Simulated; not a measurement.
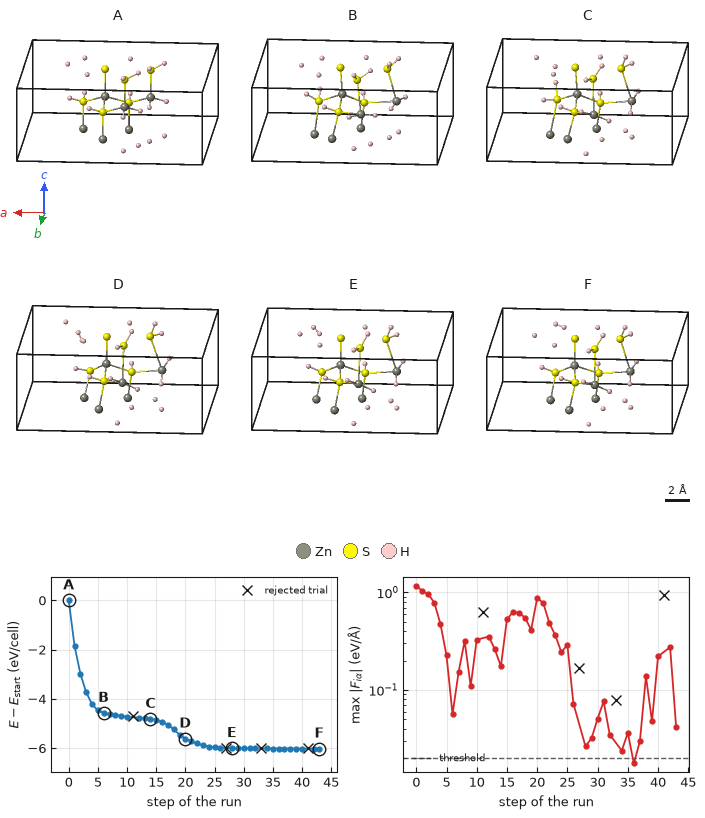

Frames of a relaxation of a wire of composition Zn3H8S3, marked on the history of the run. Style: ball-and-stick. Shown: the cell of the calculation, with the vacuum cut short (origin shifted), from a free direction.

Case: wire along [0 0 1], 12 atoms a period, capped with H.

Level of theory: DFT PBE, scalar-relativistic, plane waves, PAW. Set-up: plane-wave cutoff 420 eV; k-point mesh 1 × 1 × 5; occupations gaussian; smearing width 0.05 eV; no spin polarisation; cell relaxed at fixed a, b, alpha, beta, gamma; force threshold 0.02 eV/Å; at most 45 steps.

**What happens along the run?**

The relaxation stopped without meeting its thresholds, so the last structure isn't shown to be converged. The largest move relative to the centre of the atoms is that of an H atom, 2.97 Å. Largest moves by element: H 2.97 Å, Zn 1.15 Å, S 0.29 Å. Along the periodic axis the drawn cell goes c 6.305 → 6.367 Å (+1.0 %). Among the contacts that change: H–S 1.350 → 4.091 Å, H–H 2.976 → 0.753 Å, H–Zn 1.550 → 3.124 Å, S–Zn 2.362 → 3.027 Å. New near contacts form, among them: H–H (2.98 → 0.75 Å). Near contacts open, among them: H–S (1.35 → 4.09 Å), H–Zn (1.55 → 3.12 Å). Among the angles between lasting bonds that change: H–Zn–H 109.3° → 160.9°, H–Zn–H 109.3° → 159.5°, Zn–S–Zn 109.3° → 134.9°. The energy falls by 6.014 eV per cell of the calculation in 39 accepted moves (43 points after the start). The largest force component goes from 1.2 to 0.041 eV/Å. The line search rejected the trial steps at points 11, 27, 33, 41 of the run, counted from 0. Cost: 18 min on 4 threads of Intel(R) Xeon(R) Platinum 8259CL CPU @ 2.50GHz (Skylake/Cascade Lake), with other jobs on the host, peak memory 2.7 GiB. From step 0 to 6: Zn and H atoms move most (1.03 Å), energy −4.566 eV per cell of the calculation. From step 6 to 14: an H atom moves most (0.75 Å), energy −0.245 eV per cell of the calculation. From step 14 to 20: a Zn atom moves most (1.09 Å), energy −0.799 eV per cell of the calculation. From step 20 to 28: H atoms move most (1.16 Å), energy −0.387 eV per cell of the calculation. From step 28 to 43: an H atom moves most (0.97 Å), energy −18.1 meV per cell of the calculation.
